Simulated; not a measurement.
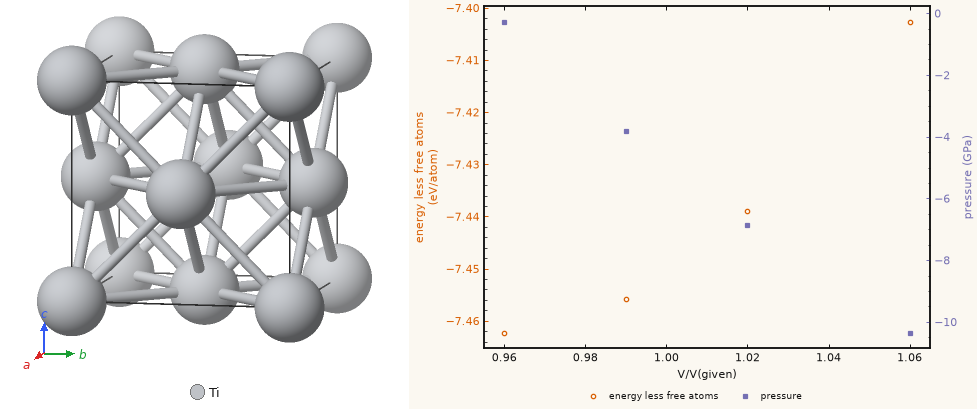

Calculation: periodic Kohn-Sham DFT of a crystal at fixed atoms, scaled to the stated factor times the given cell; pressure positive in compression, energy less spherical unpolarised free atoms. Level: LDA.

method all-electron LAPW; relativity scalar; k mesh 14×14×14; occupations Fermi–Dirac; smearing width 0.05 eV; basis error target 0.25 (meV/atom); nucleus Gaussian.

Cell as given: a = 2.871 Å, b = 2.871 Å, c = 2.871 Å, α = 60.00°, β = 60.00°, γ = 60.00°; 1 atom.

Figure. Energy less free atoms and pressure against V/V(given) for Ti, space group Fm-3m (No. 225). The conventional cell is drawn beside the plot.

V(given) is 16.73 Å³/atom.

The energy less free atoms rises from −7.4623 eV/atom at V/V(given) 0.96 to −7.4027 eV/atom at 1.06. The pressure falls from −0.3 GPa at V/V(given) 0.96 to −10.4 GPa at 1.06.

Keep in mind: the volumes run don't bracket the minimum of the energy, so any equilibrium value is extrapolated.

Cost: 4 timed runs behind this needed 4 to 4.2 s of wall time each, on one thread of Intel Xeon 6975P-C (Granite Rapids). Launch command: `dft run input.yaml --threads 1 --pin off --max-ram 3072MiB --backend cpu --events-out ev --progress --plain --runs-dir out`. The hosts were shared, and the program was a development build.
